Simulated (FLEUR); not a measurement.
# Energy of TiPt along an even scaling of the cell

System: TiPt (2 atoms in the cell).
Method: Kohn-Sham DFT of a periodic cell, PBE, all-electron, no spin polarisation (FLEUR MaX-R8.1 (later development tree)).

The 7 runs differ only in the geometry, by an even scaling of the cell at fixed fractional positions. The structure derives from an entry of the Crystallography Open Database.

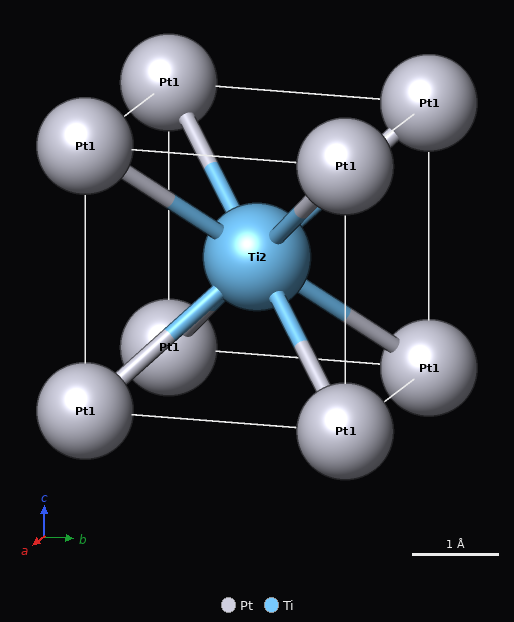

Figure 1. The structure of run 4 (ball-and-stick view of the cell of the calculation, seen slightly off an axis; atoms are numbered from 1 in the order of the input).

### Input of run 4
```
<?xml version="1.0" encoding="UTF-8" standalone="no"?>
<fleurInput fleurInputVersion="0.39">
   <comment>
      TiPt                                                                                                
   </comment>
   <calculationSetup>
      <cutoffs Kmax="4.78" Gmax="14.8" GmaxXC="14.8" numbands="0"/>
      <scfLoop itmax="60" minDistance="0.00001" maxIterBroyd="15" imix="Anderson" alpha="0.05" precondParam="0.0" spinf="2.0" sdNocoIR="T"/>
      <coreElectrons ctail="T" frcor="F" kcrel="0" coretail_lmax="0"/>
      <xcFunctional name="pbe" relativisticCorrections="F"/>
      <magnetism jspins="1"/>
      <soc l_soc="F" theta="0.0" phi="0.0" spav="F"/>
      <expertModes spex="0" secvar="F"/>
      <geometryOptimization l_f="T" forcealpha="1.0" forcemix="BFGS" epsdisp="0.0005" epsforce="0.0002"/>
      <ldaU l_linMix="F" mixParam="0.05" spinf="1.0"/>
   </calculationSetup>
   <cell>
      <bzIntegration valenceElectrons="30.0" mode="hist" fermiSmearingEnergy="0.00183747">
         <kPointListSelection listName="default-1"/>
         <!-- k-points included here -->
         <xi:include xmlns:xi="http://www.w3.org/2001/XInclude" href="kpts.xml"> </xi:include>
      </bzIntegration>
      <!-- symmetry operations included here -->
      <xi:include xmlns:xi="http://www.w3.org/2001/XInclude" href="sym.xml"> </xi:include>
      <bulkLattice scale="1.0">
         <bravaisMatrix>
            <row-1>    6.0320057897231996     0.0000000000000000     0.0000000000000000</row-1>
            <row-2>    0.0000000000000000     6.0320057897231996     0.0000000000000000</row-2>
            <row-3>    0.0000000000000000     0.0000000000000000     6.0320057897231996</row-3>
         </bravaisMatrix>
      </bulkLattice>
   </cell>
   <atomSpecies>
      <species name="Platinum (Pt)" element="Pt" atomicNumber="78">
         <mtSphere radius="2.65" gridPoints="879" logIncrement="0.015"/>
         <atomicCutoffs lmax="11" lnonsphr="8"/>
         <electronConfig flipSpins="F">
            <coreConfig>(1s1/2) (2s1/2) (2p1/2) (2p3/2) (3s1/2) (3p1/2) (3p3/2) (4s1/2) (3d3/2) (3d5/2) (4p1/2) (4p3/2) (4d3/2) (4d5/2) (4f5/2) (4f7/2)</coreConfig>
            <valenceConfig>(5s1/2) (5p1/2) (5p3/2) (6s1/2) (5d3/2) (5d5/2)</valenceConfig>
            <stateOccupation state="(6s1/2)" spinUp="0.500000" spinDown="0.500000"/>
            <stateOccupation state="(5d3/2)" spinUp="1.800000" spinDown="1.800000"/>
            <stateOccupation state="(5d5/2)" spinUp="2.700000" spinDown="2.700000"/>
         </electronConfig>
         <energyParameters s="6" p="6" d="5" f="5"/>
         <lo type="SCLO" l="0" n="5" eDeriv="0"/>
         <lo type="SCLO" l="1" n="5" eDeriv="0"/>
         <lo type="SCLO" l="1" n="5" eDeriv="1"/>
         <lo type="SCLO" l="2" n="5" eDeriv="2"/>
         <lo type="SCLO" l="3" n="5" eDeriv="2"/>
      </species>
      <species name="Titanium (Ti)" element="Ti" atomicNumber="22">
         <mtSphere radius="2.05" gridPoints="697" logIncrement="0.017"/>
         <atomicCutoffs lmax="8" lnonsphr="6"/>
         <electronConfig flipSpins="F">
            <coreConfig>(1s1/2) (2s1/2) (2p1/2) (2p3/2)</coreConfig>
            <valenceConfig>(3s1/2) (3p1/2) (3p3/2) (4s1/2) (3d3/2) (3d5/2)</valenceConfig>
            <stateOccupation state="(3d3/2)" spinUp="0.400000" spinDown="0.400000"/>
            <stateOccupation state="(3d5/2)" spinUp="0.600000" spinDown="0.600000"/>
         </electronConfig>
         <energyParameters s="4" p="4" d="3" f="4"/>
         <lo type="SCLO" l="0" n="3" eDeriv="0"/>
         <lo type="SCLO" l="1" n="3" eDeriv="0"/>
         <lo type="SCLO" l="1" n="3" eDeriv="1"/>
         <lo type="SCLO" l="2" n="3" eDeriv="2"/>
         <lo type="SCLO" l="3" n="4" eDeriv="2"/>
      </species>
   </atomSpecies>
   <atomGroups>
      <atomGroup species="Platinum (Pt)">
         <relPos label="                   1">.0000000000 .0000000000 .0000000000</relPos>
         <force calculate="T" relaxXYZ="TTT"/>
      </atomGroup>
      <atomGroup species="Titanium (Ti)">
         <relPos label="                   2">1.000/2.000 1.000/2.000 1.000/2.000</relPos>
         <force calculate="T" relaxXYZ="TTT"/>
      </atomGroup>
   </atomGroups>
   <output dos="F" band="F" slice="F">
      <checks vchk="F" cdinf="F"/>
      <bandDOS minEnergy="-.5*Htr" maxEnergy="0.5*Htr" sigma="0.015" storeEVData="T"/>
      <vacuumDOS vacdos="F" integ="F" star="F" nstars="0" locx1="0.0" locy1="0.0" locx2="0.0" locy2="0.0" nstm="0" tworkf="0.0"/>
      <unfoldingBand unfoldBand="F" supercellX="1" supercellY="1" supercellZ="1"/>
      <plotting iplot="0" polar="F">
         <plot TwoD="T" vec1="  1.0  0.0  0.0" vec2="  0.0  1.0  0.0" vec3="  0.0  0.0  1.0" zero="  0.0  0.0  0.0" file="plot"/>
      </plotting>
      <chargeDensitySlicing numkpt="0" minEigenval="0.0" maxEigenval="0.0" nnne="0" pallst="F"/>
      <specialOutput eonly="F"/>
      <moessbauerParams electricFieldGradient="T" isomerShift="T" coreHyperfine="T" valenceHyperfine="T"/>
      <magneticCircularDichroism mcd="F" energyLo="-10.0" energyUp="0.0"/>
   </output>
  <!-- We include the file relax.xml here to enable relaxations (see documentation) -->
  <xi:include xmlns:xi="http://www.w3.org/2001/XInclude" href="relax.xml"> <xi:fallback/> </xi:include>
</fleurInput>
```

Command:
```bash
inpgen -f crystal.txt -profile fastHighL; fleur_MPI
```

Run 2 has the same physical settings and fractional positions; its lattice vectors (Å) are:
```
   3.148860    0.000000    0.000000
   0.000000    3.148860    0.000000
   0.000000    0.000000    3.148860
```

### Results, with one run withheld

```csv
run,volume per atom (Å³),"free energy per atom, from the lowest run given (meV)"
1,15.286,24.43
2,15.611,?
3,15.936,0.00
4,16.261,0.14
5,16.587,7.33
6,16.912,20.85
7,17.237,39.98
```

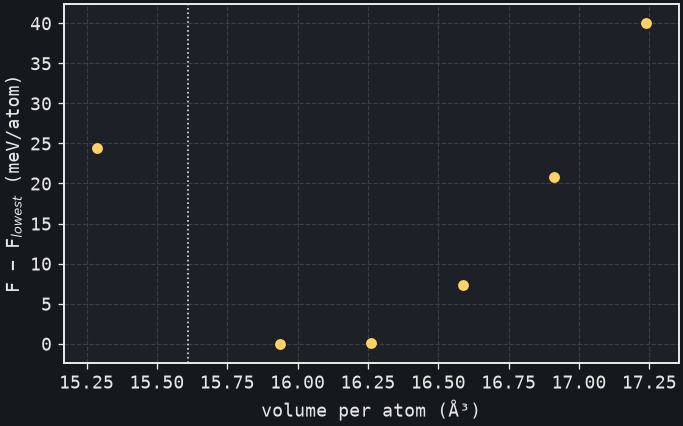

Figure 2. Free energy per atom of the runs given; the dotted line marks run 2.

Estimate the energy of run 2 from the others.

A cubic polynomial in V^(−2/3) (the Birch–Murnaghan form), fitted to the 6 runs given, misses them by at most 0.01 meV per atom. With x = V^(−2/3) − 0.15524 Å⁻², it reads F = 1.4104 − 2754.9 x + 8.3007e+05 x² + 1.6153e+06 x³ (meV per atom). At run 2 it gives 7.79 meV per atom, and the run itself gives 7.80. The fit has its minimum at 16.092 Å³ per atom, where V d²F/dV² gives 183 GPa: the bulk modulus at this level, since symmetry fixes the shape and the positions.

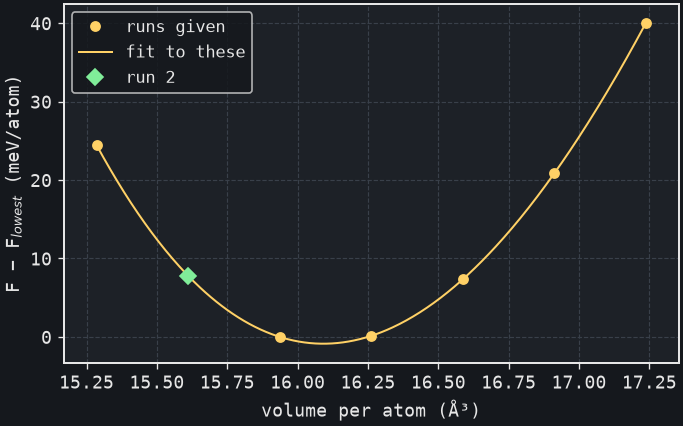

Figure 3. The fit and the withheld run.

### Output (run 2)
```
Welcome to FLEUR        (www.flapw.de)
      MaX-Release 8.1          (www.max-centre.eu)

 ========== k-point set info ==========
 Selected k-point list: default-1
 k-point list type: mesh
 8 x 8 x 8
 Number of k points: 35

 ------------Calculation Setup---------------------------
 Number of MPI-tasks      :            1
 Number of PE/node        :            1
 Number of OMP-threads    :            1
 Most efficient MPI parallelization for:
           1           5           7          35
 Additional eigenvalue parallelization possible
 Number of basis functions:          472
 Approximate size of matrices (H+S) per k-point:         0.003 GB
 --------------------------------------------------------

 Iteration:     1   Distance:      19.63102626 me/bohr^3

 Iteration:     2   Distance:      14.72725555 me/bohr^3

 Iteration:     3   Distance:       8.92126935 me/bohr^3

 Iteration:     4   Distance:       5.61130674 me/bohr^3

 Iteration:     5   Distance:       5.54872113 me/bohr^3

 Iteration:     6   Distance:       3.69394592 me/bohr^3

 Iteration:     7   Distance:       1.43307236 me/bohr^3

 Iteration:     8   Distance:       0.87964139 me/bohr^3

 Iteration:     9   Distance:       0.18310016 me/bohr^3

 Iteration:    10   Distance:       0.10369381 me/bohr^3

 Iteration:    11   Distance:       0.06846022 me/bohr^3

 Iteration:    12   Distance:       0.01952295 me/bohr^3

 Iteration:    13   Distance:       0.00275290 me/bohr^3

 Iteration:    14   Distance:       0.00203511 me/bohr^3

 Iteration:    15   Distance:       0.00112420 me/bohr^3

 Iteration:    16   Distance:       0.00073514 me/bohr^3

 Iteration:    17   Distance:       0.00031283 me/bohr^3

 Iteration:    18   Distance:       0.00015023 me/bohr^3

 Iteration:    19   Distance:       0.00003814 me/bohr^3

 Iteration:    20   Distance:       0.00001731 me/bohr^3

 Iteration:    21   Distance:       0.00000977 me/bohr^3

 ********************************************************************
 Run finished successfully
 Stop message:
   all done
 ********************************************************************
```

Notes: Spin–orbit coupling is left out, which matters for Pt.

Wall times with 2 atoms in the input: PBE equation of state (6 runs), 37 to 51 s each; PBE single point, 68 s. They ran on one thread of Intel Xeon 6975P-C (Granite Rapids). This isn't a like-for-like benchmark. The hosts were shared with other jobs, which can slow a run.
